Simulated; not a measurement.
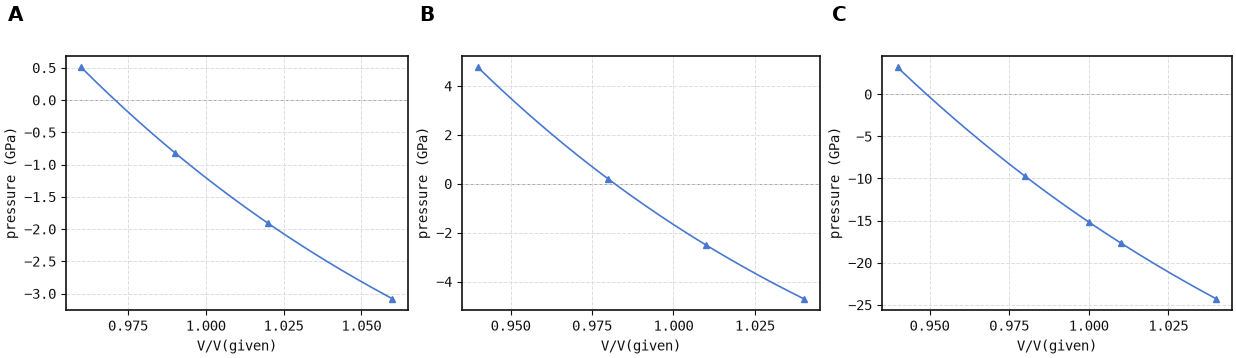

Each panel shows the pressure against V/V(given) for one of these solids: CdAg, Pm-3m (No. 221), 18.5 Å³/atom; In, R-3m (No. 166), 26.4 Å³/atom; Tc, Fm-3m (No. 225), 14.8 Å³/atom.

Computed with an electronic-structure code: periodic Kohn-Sham DFT of a crystal at fixed atoms, scaled to the stated factor times the given cell; pressure positive in compression. Level: PBEsol.

Which panel belongs to which solid?

Answer. A is In (pressure from −3.081 GPa to 0.504 GPa); B is CdAg (pressure from −4.706 GPa to 4.755 GPa); C is Tc (pressure from −24.3 GPa to 3.2 GPa).

For CdAg, limits of the calculation: PAW files made with PBE.

For In, limits of the calculation: PAW files made with PBE; field gradient without spin-orbit coupling on heavy atoms; no gap: field gradients move with the k mesh; the atomic fractions, and in a volume scan the shape, are frozen while scaling, which makes layered, chain and framework solids too stiff.

Time and hardware: 13 timed runs behind this needed 4.2 to 32 s of wall time each (median 12 s), on one thread of Arm Neoverse V2 or Intel Xeon Platinum 8259CL (Skylake/Cascade Lake). The hosts were shared, and the program was a development build.
